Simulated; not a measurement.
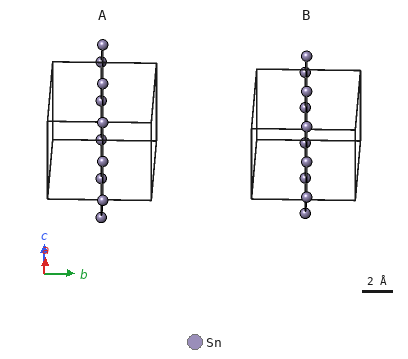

Two geometries of a wire of composition Sn, drawn at one scale. One is the start of a relaxation, the other its converged end. A ball-and-stick model of the cell of the calculation, with the vacuum cut short, seen from a free direction.

The calculation used an electronic-structure code, DFT PBE, scalar-relativistic, plane waves, PAW. Settings: plane-wave cutoff 420 eV; k-point mesh 1 × 1 × 13; occupations gaussian; smearing width 0.05 eV; collinear spin; cell relaxed at fixed a, b, alpha, beta, gamma; force threshold 0.01 eV/Å; at most 45 steps.

Which of the two is the end point?

Structure A is the relaxed one. Case: ladder chain of atoms. The energy falls by 1.140 eV per cell of the calculation in 4 accepted moves (5 points after the start). The largest force component goes from 1 to 0.00038 eV/Å. At 1 point the geometry stayed and the basis and grid were re-selected for the new cell (energy shift of 2.3 meV per cell of the calculation at most each time). The largest moves relative to the layer's centre, 0.081 Å, are those of Sn atoms. Along the periodic axis the drawn cell goes c 5.187 → 5.723 Å (+10.3 %). Near-neighbour distances that change, for instance: Sn–Sn 2.593 → 2.861 Å, Sn–Sn 2.723 → 2.885 Å. The program noted that the starting moments weren't kept. The run took 38 s on 2 threads of AMD EPYC 9R45 96-Core Processor (Zen 5), with other jobs on the host, peak memory 0.98 GiB.

Limits of the set-up: the k-point mesh is coarse for a cell with partly filled bands.
